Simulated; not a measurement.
System: BAs, space group F-43m (No. 216).

Structure:
```
CELL_PARAMETERS angstrom
4.77700 0.00000 0.00000
0.00000 -4.77700 0.00000
0.00000 0.00000 -4.77700
ATOMIC_POSITIONS crystal
B 0.00000 0.50000 0.50000
B 0.50000 0.00000 0.50000
B 0.50000 0.50000 0.00000
B 0.00000 0.00000 0.00000
As 0.75000 0.75000 0.75000
As 0.25000 0.25000 0.75000
As 0.25000 0.75000 0.25000
As 0.75000 0.25000 0.25000
```

Method: one atom of a crystal moved along a line, all else fixed, by plane-wave density functional theory with PAW datasets, free energies less that of the undisturbed cell; scalar-relativistic. Level: PBE, no spin polarisation.

wave cutoff 420 eV; k mesh 6×6×6; occupations Gaussian; smearing width 0.05 eV; k shift (0, 0, 0) (mesh steps); start as given; moved atom 1; direction (1, 0, 0) (Cartesian unit vector).

The points at displacement −0.16, −0.08, 0.04, 0.12 and 0.2 follow from computed ones by symmetry.

What does the calculation give for the energy change against displacement? The displacement runs from −0.2 Å to 0.2 Å.

The energy rises on both sides of the starting structure, which is therefore the lowest of these points. The energy change is 0.3301 eV/cell at displacement −0.20 Å and 0.3301 eV/cell at 0.20 Å; the lowest computed point is at displacement 0.00 Å (0.0000 eV/cell). The harmonic force constant k (E = k x²/2 near the start) is 16.7 eV/Å².

| displacement (Å) | energy change (eV/cell) |
| --- | --- |
| −0.20 | 0.3301 |
| −0.16 | 0.2123 |
| −0.12 | 0.1199 |
| −0.08 | 0.0534 |
| −0.04 | 0.0134 |
| 0.00 | 0.0000 |
| 0.04 | 0.0134 |
| 0.06 | 0.0301 |
| 0.08 | 0.0534 |
| 0.10 | 0.0834 |
| 0.12 | 0.1199 |
| 0.14 | 0.1629 |
| 0.16 | 0.2123 |
| 0.18 | 0.2681 |
| 0.20 | 0.3301 |

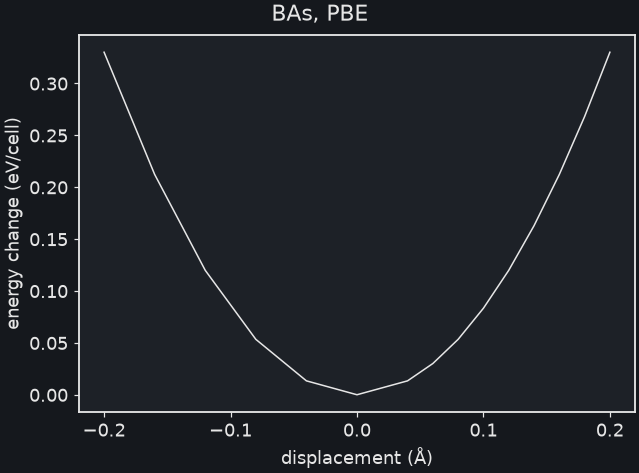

Note: reference crystal is not relaxed.

Cost: 10 of the runs behind this (PBE single point; inputs of 8 atoms) needed 12 to 36 s of wall time each (median 31 s), on 2 threads of AMD EPYC (Zen 3). Launch command: `dft run input.yaml --threads 2 --pin off --max-ram 5120MiB --backend cpu --events-out ev --progress --plain --runs-dir out`. The hosts were shared, and the program was a development build.
